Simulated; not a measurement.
**Run report: ZrO2, band-structure calculation**

The run: band-structure calculation of ZrO2 (12 atoms in the cell). Method and program: DFT, r2SCAN, plane waves, PAW, no spin polarisation.

The structure derives from an entry of the Crystallography Open Database. The geometry comes from this level: r2SCAN.

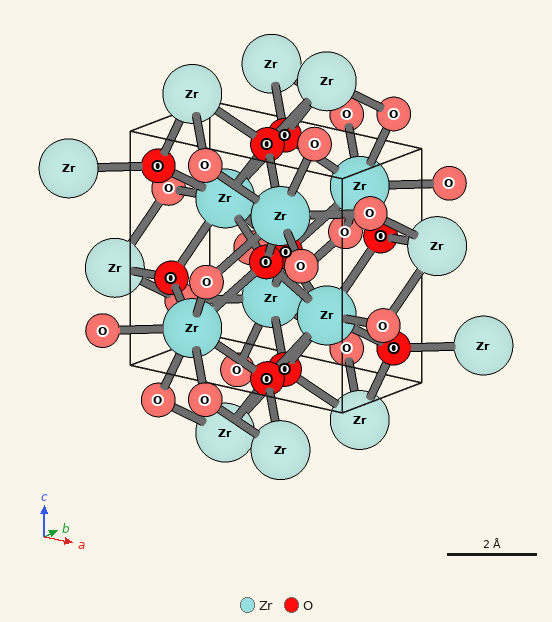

The input geometry (ball-and-stick view of the cell of the calculation, seen slightly off an axis; neighbours outside the cell are drawn fainter).

**The input**
```yaml
crystal:
  lattice:
    - [5.1536227217, 0.0, -0.0108489824]
    - [0.0, 5.2261594481, 0.0]
    - [-0.859661306, 0.0, 5.2607763582]
  atoms:
    - { symbol: Zr, position: [0.2761525564, 0.0421206152, 0.2097501894] }
    - { symbol: Zr, position: [0.7238474436, 0.5421206152, 0.2902498106] }
    - { symbol: Zr, position: [0.7238474436, 0.9578793848, 0.7902498106] }
    - { symbol: Zr, position: [0.2761525564, 0.4578793848, 0.7097501894] }
    - { symbol: O, position: [0.4496254539, 0.7572956943, 0.4778719887] }
    - { symbol: O, position: [0.5503745461, 0.2572956943, 0.0221280113] }
    - { symbol: O, position: [0.5503745461, 0.2427043057, 0.5221280113] }
    - { symbol: O, position: [0.4496254539, 0.7427043057, 0.9778719887] }
    - { symbol: O, position: [0.0689805469, 0.3330992997, 0.344454602] }
    - { symbol: O, position: [0.9310194531, 0.8330992997, 0.155545398] }
    - { symbol: O, position: [0.9310194531, 0.6669007003, 0.655545398] }
    - { symbol: O, position: [0.0689805469, 0.1669007003, 0.844454602] }
kpoints:
  mp_grid: { grid: [6, 6, 6] }
  band_path:
    path:
      - [0.0, 0.0, 0.0]
      - [0.0, 0.5, 0.0]
      - [0.0, 0.5, 0.5]
      - [0.0, 0.0, 0.5]
      - [-0.5, 0.0, 0.5]
      - [-0.5, 0.5, 0.5]
      - [-0.5, 0.5, 0.0]
      - [-0.5, 0.0, 0.0]
      - [-0.5, 0.0, 0.1666666667]
    npoints: 1
hamiltonian:
  xc: r2scan
scf:
  occupations: { method: fixed }
  n_extra_bands: 7
output:
  forces: true
  stress: true
  eigenvalues: true
```

Launch command:
```bash
dft run input.yaml --threads 4 --pin off --max-ram 7372MiB --backend cpu --events-out ev --progress --plain --runs-dir out
```

**The program's output**
```
scf.n_extra_bands = 7 over 48 filled bands (N_el = 96.0): the run solves 55 bands
Engine: dft, x86_64-unknown-linux-gnu
Pseudopotentials: kind: paw
Pseudopotential: Zr, paw, valence charge 12, recommended cutoff 500 eV (meta_gga), Zr.paw
Pseudopotential: O, paw, valence charge 6, recommended cutoff 500 eV (meta_gga), O.paw
Functional definition: r2SCAN
  parameter k0 = 0.174
  parameter k1 = 0.065
  parameter a1 = 4.9479
  exchange = r2scan_x(k0 = k0, k1 = k1, a1 = a1)
  correlation = r2scan_c
Crystal: 12 atoms, lattice volume = 141.643 Å³
Basis set: ecut = 500 eV, 3633 PW (Γ), exchange–correlation on 160×160×160 points (64 copies of the dense FFT grid, shifted against one another)
Bands: 55, of which v1, the nominal top of the filled ones, is band 48 counted from 1 (47 counted from 0)
Symmetry: 4 space group operations
Space group: P21/c (ITA 14), of the structure as read, at distance tolerance 5.2e-5 Å
k-points: 80 of 216
Non-local potential: Zr, projectors of the file, l = 0: 3, l = 1: 2, l = 2: 2, l = 3: 2
Non-local potential: O, projectors of the file, l = 0: 2, l = 1: 2, l = 2: 1
PAW form: soft (Blöchl's): semilocal exchange-correlation on the pseudo side does not see the compensation charge
PAW frozen core: Zr, regenerated for the run's functional (the file was generated under x = pbe(κ = 0.804, μ = 0.2195149727645171), c = pbe(β = 0.06672455060314922))
PAW frozen core: O, regenerated for the run's functional (the file was generated under x = pbe(κ = 0.804, μ = 0.2195149727645171), c = pbe(β = 0.06672455060314922))
PAW one-centre angular grid: Zr, 590 points (default); XC on 160 Gauss nodes
PAW one-centre angular grid: O, 302 points (default); XC on 160 Gauss nodes
Initial density: superposition of atomic densities (neutral atoms: chi_scale 0, normalization atom), corrected by the library's trained network
Initial wavefunctions: pseudopotential atomic-orbital guess
Functional: x = r2scan, c = r2scan; τ floored in thin density (d = 2e-4 eV/Å³)
SCF iter   1: F=—  HF=-21352.685183 eV  |F-HF|=—  |Δ(HF+E_count)|=         —  Δρ=1.41e-2  dr2=3.41e-1  dr2_τ=7.31e-1  ethr=1.77e-3  ⟨swp⟩=4.7  Hψ=13816  notcnv=0  defer=385
preconditioner: auto → Resta (q_TF=auto, 2.557 Å⁻¹)  ε∞=3.9  [insulator: Δε(μ)=4.470 eV  Ē_g=17.195 eV  n_scr=34 (ndim 8)  ℏωp=29.3 eV  f_vac=0.029  ε∞_Penn≈3.9]
SCF iter   2: F=—  HF=-21352.911779 eV  |F-HF|=—  |Δ(HF+E_count)|=   2.27e-1  Δρ=6.59e-3  dr2=2.67e-2  dr2_τ=1.31e-2  ethr=3.55e-4  ⟨swp⟩=2.0  Hψ=7871  notcnv=0  defer=363
SCF iter   3: F=—  HF=-21352.911255 eV  |F-HF|=—  |Δ(HF+E_count)|=   5.24e-4  Δρ=2.77e-3  dr2=5.80e-3  dr2_τ=7.70e-4  ethr=2.78e-5  ⟨swp⟩=2.5  Hψ=7737  notcnv=0  defer=400
SCF iter   4: F=—  HF=-21352.911396 eV  |F-HF|=—  |Δ(HF+E_count)|=   1.42e-4  Δρ=4.89e-4  dr2=1.98e-4  dr2_τ=4.20e-5  ethr=6.04e-6  ⟨swp⟩=2.0  Hψ=7868  notcnv=0  defer=400
SCF iter   5: F=—  HF=-21352.911451 eV  |F-HF|=—  |Δ(HF+E_count)|=   5.42e-5  Δρ=2.20e-4  dr2=6.05e-5  dr2_τ=1.01e-5  ethr=2.06e-7  ⟨swp⟩=2.0  Hψ=6783  notcnv=0  defer=383
SCF iter   6: F=—  HF=-21352.911448 eV  |F-HF|=—  |Δ(HF+E_count)|=   2.50e-6  Δρ=5.56e-5  dr2=3.98e-6  dr2_τ=3.51e-7  ethr=6.30e-8  ⟨swp⟩=2.0  Hψ=6448  notcnv=0  defer=197
SCF iter   7: F=—  HF=-21352.911449 eV  |F-HF|=—  |Δ(HF+E_count)|=   6.99e-7  Δρ=2.96e-5  dr2=1.28e-6  dr2_τ=7.53e-8  ethr=4.14e-9  ⟨swp⟩=2.0  Hψ=6799  notcnv=0  defer=200
SCF iter   8: F=-21352.911449 eV  HF=-21352.911449 eV  |F-HF|=9.60e-9  |Δ(HF+E_count)|=   1.86e-7  Δρ=4.20e-6  dr2=2.34e-8  dr2_τ=1.75e-9  ethr=1.04e-10  ⟨swp⟩=11.9  Hψ=23182  notcnv=0
SCF 1 converged in 8 iterations: F = -21352.911449 eV  dr2 = 2.34e-8
  greatest PAW one-centre occupation: 0.990 electrons in one spin orbital (limit 2), on the Zr atom at site 3 (counted from 0), in its partial waves of l = 1
NSCF: frozen V_eff on 9 k-points
SCF converged after 8 iterations
Free energy (F): -21352.911449 eV
Harris-Foulkes:  -21352.911449 eV  (|F-HF|=9.60e-9)
Internal energy: -21352.911449 eV  (E = F + TS)
E sigma→0 (E₀):  -21352.911449 eV
Fermi energy:    10.075211 eV
--- Per-component energies (eV) ---
  E_band       = -451.985794
  E_kinetic    = 2754.922156
  E_local      = -5099.511483  (includes V_loc(G=0)·N_el)
  E_nonlocal   = 678.154732
  E_hartree    = 1712.929935
  E_xc         = -1221.088366
  E_vxc        = -1704.194153  (∫ρ·V_xc dr)
  E_paw        = -13158.287008  (= ΣΔE_a)
  E_vpaw       = -611.214544  (= ΣTr[D̂ρ^β])
  E_aug_tail   = 0.008193  (compensation charges beyond the density's cutoff)
  E_vtau       = 103.981010  (kinetic-family band-sum trace: ∫τ·v_τ [+ j·A + Jᵃ·Aᵃ] dr)
  E_ewald      = -7019.125112
  E_core_change = -0.914494  (= ΣΔE_core)
  E_smearing   = -0.000000  (= −TS)
  E_closure    = -0.000000  (closes the sum)
  Σ components = -21352.911449   (vs F -21352.911449, Δ=0.00e0)
--- Forces (eV/Å), atoms counted from 1 ---
  atom   1  Zr    -0.00162097    -0.00057389    -0.00162520
  atom   2  Zr     0.00162097    -0.00057389     0.00162520
  atom   3  Zr     0.00162097     0.00057389     0.00162520
  atom   4  Zr    -0.00162097     0.00057389    -0.00162520
  atom   5  O     -0.00010792     0.00066275     0.00011276
  atom   6  O      0.00010792     0.00066275    -0.00011276
  atom   7  O      0.00010792    -0.00066275    -0.00011276
  atom   8  O     -0.00010792    -0.00066275     0.00011276
  atom   9  O     -0.00110424     0.00088378     0.00114928
  atom  10  O      0.00110424     0.00088378    -0.00114928
  atom  11  O      0.00110424    -0.00088378    -0.00114928
  atom  12  O     -0.00110424    -0.00088378     0.00114928
  max |Σ_I F_I| component: 4.34e-19 eV/Å
--- Stress (GPa, compression-positive) ---
        0.009273       0.000000      -0.004584
        0.000000       0.010988       0.000000
       -0.004582       0.000000       0.003724
  P = ⅓ Tr σ = 0.0080 GPa (0.080 kbar)
--- Band table (eV; the first three rows and the last of 80) ---
  k-point 0: bands = ["-38.9462", "-38.8825", "-38.8754", "-38.8742", "-16.9095", "-16.8477", "-16.8370", "-16.4893", "-16.3856", "-16.3164", "-16.2577", "-16.2259", "-16.1841", "-16.1638", "-16.1139", "-16.0356", "-8.4876", "-7.5437", "-7.3628", "-7.2654", "-6.7302", "-6.6254", "-6.4011", "-6.2848", "5.0685", "5.0718", "5.5061", "5.6403", "5.6807", "6.0284", "6.8002", "6.9432", "7.2480", "7.4250", "7.5360", "7.5820", "8.1889", "8.2487", "8.2851", "8.3027", "8.4638", "8.9079", "8.9540", "9.2643", "9.4562", "9.5589", "9.8795", "10.0752", "14.6002", "14.9708", "15.2429", "15.5324", "15.5780", "15.9976", "16.1508"]
  k-point 1: bands = ["-38.9418", "-38.8861", "-38.8754", "-38.8751", "-16.8834", "-16.8201", "-16.7942", "-16.5177", "-16.4309", "-16.2942", "-16.2531", "-16.2469", "-16.1874", "-16.1587", "-16.1201", "-16.0823", "-8.3754", "-7.5122", "-7.3578", "-7.2349", "-6.7618", "-6.6786", "-6.4640", "-6.3146", "5.1337", "5.2006", "5.5673", "5.7171", "5.8450", "6.1201", "6.7179", "6.9368", "7.1541", "7.3201", "7.5350", "7.6925", "7.9184", "8.1088", "8.2660", "8.4453", "8.4973", "8.7437", "8.8992", "9.3021", "9.3653", "9.5299", "9.7869", "9.9734", "14.6331", "14.9733", "15.0803", "15.4962", "15.7757", "15.9989", "16.2813"]
  k-point 2: bands = ["-38.9299", "-38.8973", "-38.8757", "-38.8756", "-16.8072", "-16.7488", "-16.6813", "-16.5739", "-16.5425", "-16.3245", "-16.2486", "-16.2427", "-16.2054", "-16.1758", "-16.1470", "-16.1353", "-8.0741", "-7.4312", "-7.3526", "-7.3117", "-6.7965", "-6.7056", "-6.6064", "-6.4176", "5.3150", "5.5575", "5.6707", "5.8863", "6.2764", "6.4411", "6.5101", "6.7468", "6.7946", "7.3972", "7.4568", "7.5699", "7.7535", "7.8712", "8.1302", "8.3142", "8.5944", "8.6601", "8.8135", "9.0958", "9.4584", "9.5118", "9.5671", "9.7363", "14.7059", "14.9339", "15.0341", "15.2947", "16.0091", "16.0112", "16.4563"]
  k-point 79: bands = ["-38.9032", "-38.9032", "-38.8858", "-38.8858", "-16.8631", "-16.8631", "-16.8089", "-16.8089", "-16.2690", "-16.2690", "-16.1883", "-16.1883", "-16.1731", "-16.1731", "-16.0970", "-16.0970", "-7.8111", "-7.8111", "-7.5696", "-7.5696", "-6.5375", "-6.5375", "-6.4193", "-6.4193", "5.7880", "5.7880", "6.0786", "6.0786", "6.2616", "6.2616", "6.6410", "6.6410", "7.3486", "7.3486", "7.4219", "7.4219", "7.8562", "7.8562", "7.9623", "7.9623", "8.5841", "8.5841", "8.8718", "8.8718", "9.0618", "9.0618", "9.3949", "9.3949", "14.6834", "14.6834", "15.2240", "15.2240", "15.5981", "15.5981", "15.9448"]
```

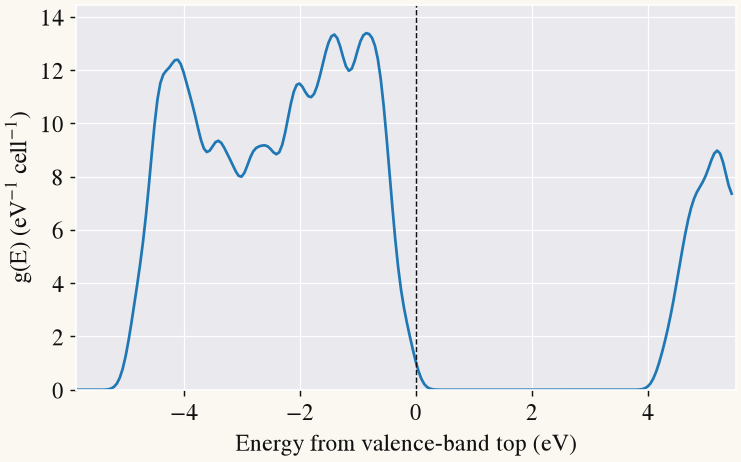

Density of states (the curve is built from the levels of the k mesh with Gaussians 0.3 eV wide, which also blur the band edges), with energies from the valence-band top. There is a gap of 4.15 eV on the k-point mesh. Small ripples come from the finite k-point mesh.

**Summary**

- outcome: converged
- space group (tolerance 0.01 Å): P2₁/c (14)
- electrons treated: 96
- free energy: −21352.9114 eV
- Fermi energy: 10.075 eV
- gap on the k-point mesh: 4.15 eV
- pressure: 0.01 GPa
- largest force (length of the vector): 0.002 eV/Å
- hardware: 4 threads of Intel Xeon @ 2.50GHz (Skylake/Cascade Lake), 12 GiB of memory available, shared host
- wall time: 24 s (CPU time 94 s)
- peak memory: 1.2 GiB
